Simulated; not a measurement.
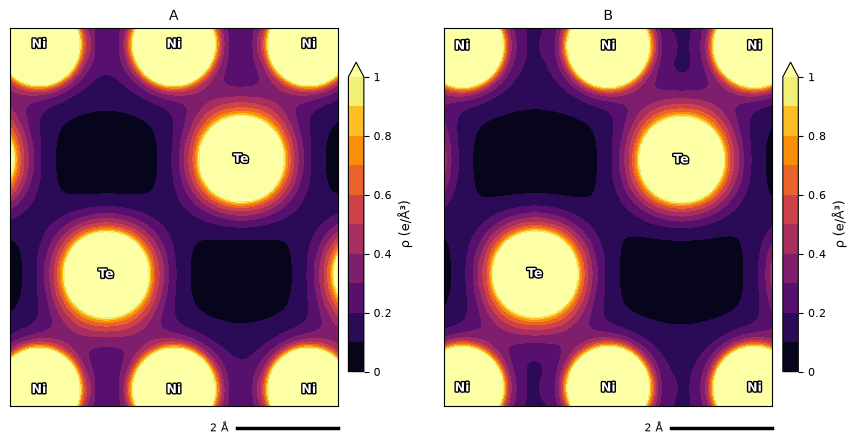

NiTe. The valence charge density (pseudo) of two cells that differ in size and shape, on the (110) plane of each (indices in the axes of the calculation cell), at one length scale and on one colour scale: B has 19.0 Å³ an atom and A 17.9.

Method: DFT PBE, scalar-relativistic, plane waves, PAW.

The density is the valence pseudo-density of a PAW calculation; it isn't the true density close to the nuclei.

The larger cell:

```
CELL_PARAMETERS angstrom
3.89636 0.00000 0.00000
-1.94818 3.37435 0.00000
0.00000 0.00000 5.77168
ATOMIC_POSITIONS crystal
Ni 0.00000 0.00000 0.00000
Ni 0.00000 0.00000 0.50000
Te 0.33333 0.66667 0.25000
Te 0.66667 0.33333 0.75000
```

The smaller cell: a = 3.935 Å, b = 3.935 Å, c = 5.325 Å, α = 90.00°, β = 90.00°, γ = 120.00°.

> What changes from the larger cell to the smaller?

From the larger cell to the smaller, the shortest Ni–Te contact goes from 2.67 to 2.63 Å, and the density at its midpoint from 0.36 to 0.39 e/Å³; the pressure goes from −0.8 to 4.8 GPa.

Timing: of two timed runs behind this (PBE single point; inputs of 4 atoms), the shorter needed 7.2 s of wall time and the longer 8 s, on 4 threads of Arm Neoverse V1. The hosts were shared with other jobs. The program was a development build.
